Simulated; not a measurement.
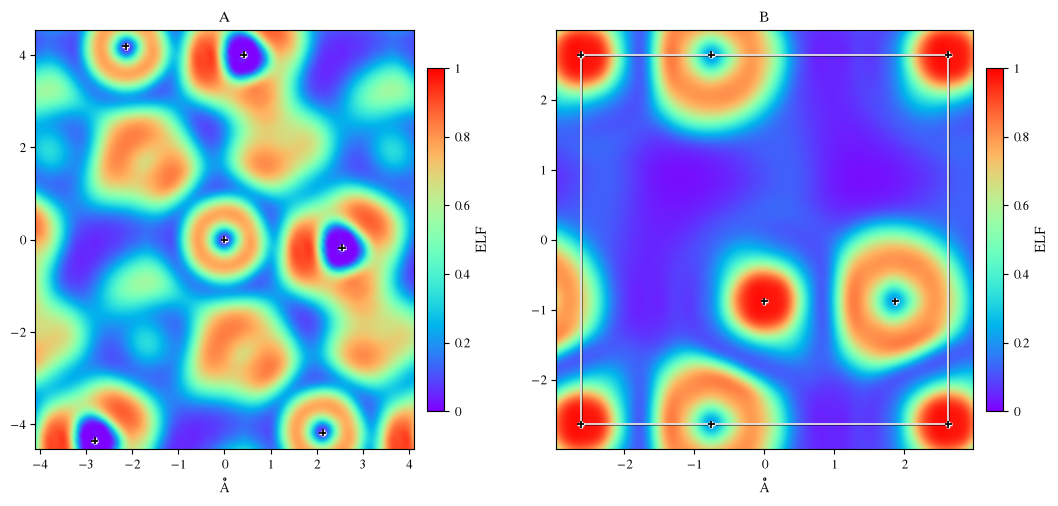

The ELF of 2 systems, each on a plane through atoms (crosses mark nuclei in the plane).

All numbers below come from an electronic-structure code, DFT PBEsol, scalar-relativistic, plane waves, PAW.

System 1: NbP$_{2}$, the (110) plane of the conventional cell. Space group C2/m; a cell that goes back to a database of computed crystals (as listed there, or changed since), not necessarily the ambient phase.

```yaml
crystal:
  lattice:
    - [8.81809, 0.00000, 0.01820]
    - [0.00000, 3.24038, 0.00000]
    - [-3.63971, 0.00000, 6.55182]
  atoms:
    - { symbol: Nb, position: [0.34074, 0.50000, 0.79995] }
    - { symbol: Nb, position: [0.84074, 0.00000, 0.79995] }
    - { symbol: Nb, position: [0.15926, 0.00000, 0.20005] }
    - { symbol: Nb, position: [0.65926, 0.50000, 0.20005] }
    - { symbol: P, position: [0.09721, 0.50000, 0.89865] }
    - { symbol: P, position: [0.59721, 0.00000, 0.89865] }
    - { symbol: P, position: [0.40279, 0.00000, 0.10135] }
    - { symbol: P, position: [0.90279, 0.50000, 0.10135] }
    - { symbol: P, position: [0.13438, 0.00000, 0.52592] }
    - { symbol: P, position: [0.63438, 0.50000, 0.52592] }
    - { symbol: P, position: [0.36562, 0.50000, 0.47408] }
    - { symbol: P, position: [0.86562, 0.00000, 0.47408] }
```

System 2: CoO, the (110) plane of the cell of the magnetic structure. Space group P6₃mc; a cell that goes back to a database of computed crystals (as listed there, or changed since), not necessarily the ambient phase; spin-polarised.

```
Co O
1.0
     3.05050    0.00000    0.00000
    -1.52525    2.64181    0.00000
     0.00000    0.00000    5.25353
Co O
2 2
Direct
  0.00000 0.00000 0.00950
  0.33333 0.66667 0.50950
  0.00000 0.00000 0.36550
  0.33333 0.66667 0.86550
```

### Which map belongs to which system?

Panel A is system 1, NbP$_{2}$: the plane holds Nb and P. Nb–P (2.56 Å): the ELF peaks at about 0.95 in the valence shell of P, 0.7 Å from its nucleus, and is about 0.50 at the midpoint. Panel B is system 2, CoO: the plane holds Co and O. Co–O (1.87 Å): the ELF peaks at about 0.85 in the valence shell of O, 0.6 Å from its nucleus, and is about 0.20 at the midpoint; no shared electron pair shows on this line.

Time and hardware: one of the runs behind this, the PBEsol cell relaxation (6 atoms in its input), took 90 s on one thread of AMD EPYC 9R45 (Zen 5), with a peak memory of 0.81 GiB. Launch command: `dft run input.yaml --threads 1 --pin off --max-ram 2560MiB --backend cpu --events-out ev --progress --plain --runs-dir out`. The host was shared with other jobs. The program was a development build.
